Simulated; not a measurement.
System: BeS (space group F-43m).

Calculation: plane-wave DFT, no spin polarisation; energies at scaled volumes of the given cell, shape and fractions fixed, counted from the fit's minimum, third-order Birch-Murnaghan fit. All runs: no spin polarisation.

- potentials: built-in PAW
- wave cutoff: 420 eV
- density cutoff: 1680 eV

Settings that differ: PBE0: k mesh 5×5×5, occupations Gaussian, smearing width 0.1 eV; PBE: k mesh 9×9×9, occupations Fermi–Dirac, smearing width 0.05 eV.

What does the calculation give for the pressure against volume, with one curve for each functional? The cases: PBE0; PBE.

The fitted equilibrium volumes, smallest first, are PBE0 14.301, PBE 14.492 Å³/atom. The fitted bulk moduli, smallest first, are PBE 92.9, PBE0 99.3 GPa. For PBE0, the pressure falls from 7.26 GPa at volume 13.40 Å³/atom to −4.96 GPa at 15.12 Å³/atom, and changes sign near 14.30 Å³/atom. For PBE, the pressure falls from 8.40 GPa at volume 13.40 Å³/atom to −3.62 GPa at 15.12 Å³/atom, and changes sign near 14.49 Å³/atom.

PBE0:
| volume (Å³/atom) | pressure (GPa) |
| --- | --- |
| 13.40 | 7.26 |
| 13.69 | 4.71 |
| 13.98 | 2.39 |
| 14.26 | 0.29 |
| 14.55 | −1.63 |
| 14.83 | −3.37 |
| 15.12 | −4.96 |

PBE:
| volume (Å³/atom) | pressure (GPa) |
| --- | --- |
| 13.40 | 8.40 |
| 13.69 | 5.89 |
| 13.98 | 3.61 |
| 14.26 | 1.54 |
| 14.55 | −0.34 |
| 14.83 | −2.06 |
| 15.12 | −3.62 |

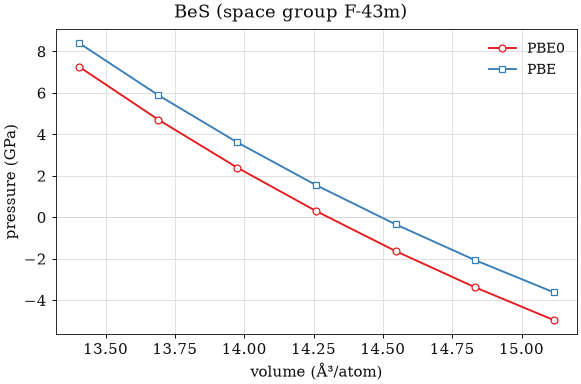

Caveats: coarse k mesh (PBE0).

Wall times with 2 atoms in the input: PBE single point (7 runs), 1.2 to 2.6 s each; PBE0 single point (7 runs), 7.2 to 8 s each; PBE equation of state, 13 s; PBE0 equation of state, 52 s. They ran on one thread of Arm Neoverse V2 or Intel Xeon at 2.3 GHz. This isn't a like-for-like benchmark. The hosts were shared, so the times are rough. The program was a development build.
